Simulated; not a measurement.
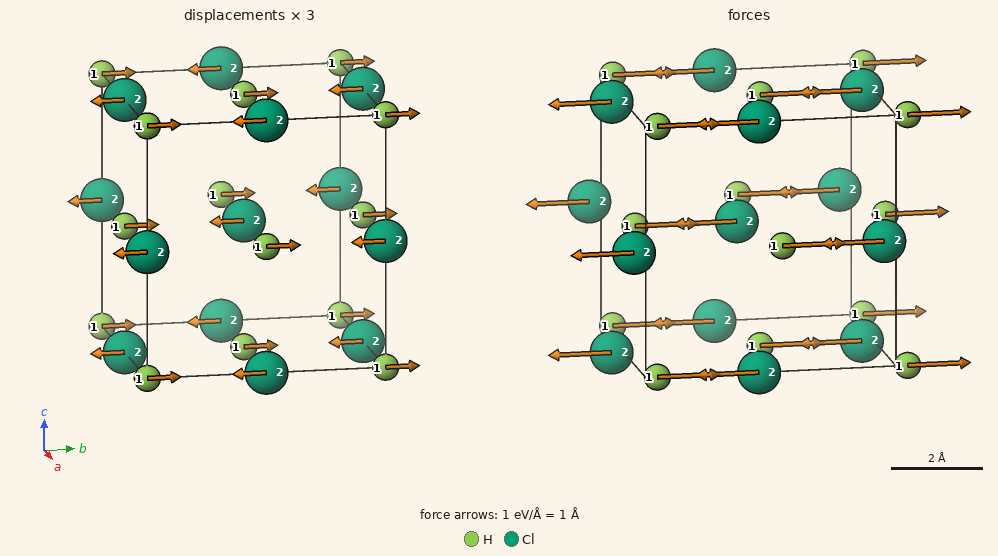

Left: a symmetric starting cell of HCl, with orange arrows for the displacements applied to it (without the part that the change of the cell carries along). Right: the displaced structure with the computed forces. Besides, the cell is strained by +5.0 % along b, −0.7 % along c, −1.3 % along a (volume +2.9 %). Style: ball-and-stick. Shown: the conventional cell (4 times the calculation's cell), slightly off an axis. Lengths and directions refer to the drawn axes.

The calculation used DFT PBEsol, scalar-relativistic, plane waves, PAW. Set-up: plane-wave cutoff 420 eV; k-point mesh 14 × 14 × 14; occupations gaussian; smearing width 0.1 eV; no spin polarisation.

Question: Where do the forces point?

Answer: Atoms are displaced by 0.26 Å relative to the cell: Cl2 0.26 Å along −b, H1 0.26 Å along +b. No relaxation follows. The starting cell wasn't computed here and needn't be at equilibrium, so the pressure needn't be due to the change alone. The pressure is −11.0 GPa (not all of it need come from the change, since the unchanged cell can be under pressure at this level too). The principal stresses (compression positive) are −4.3 GPa along c, −12.7 GPa along a, −15.9 GPa along b. The largest forces, 1.4 eV/Å, act on H1 and Cl2; on Cl2 it points along −b. The forces point along the displacements, not back (cosine 1.00). The space group (tolerance 0.01 Å) goes from Fmmm (No. 69) to Fmm2 (No. 42).

Run time: the PBEsol single point behind this (2 atoms in its input) took 30 s of wall time on one thread (processor not recorded). Command: `dft run input.yaml --threads 1 --pin off --max-ram 1331MiB --backend cpu --events-out ev --progress --plain --runs-dir out`. The program was a development build.
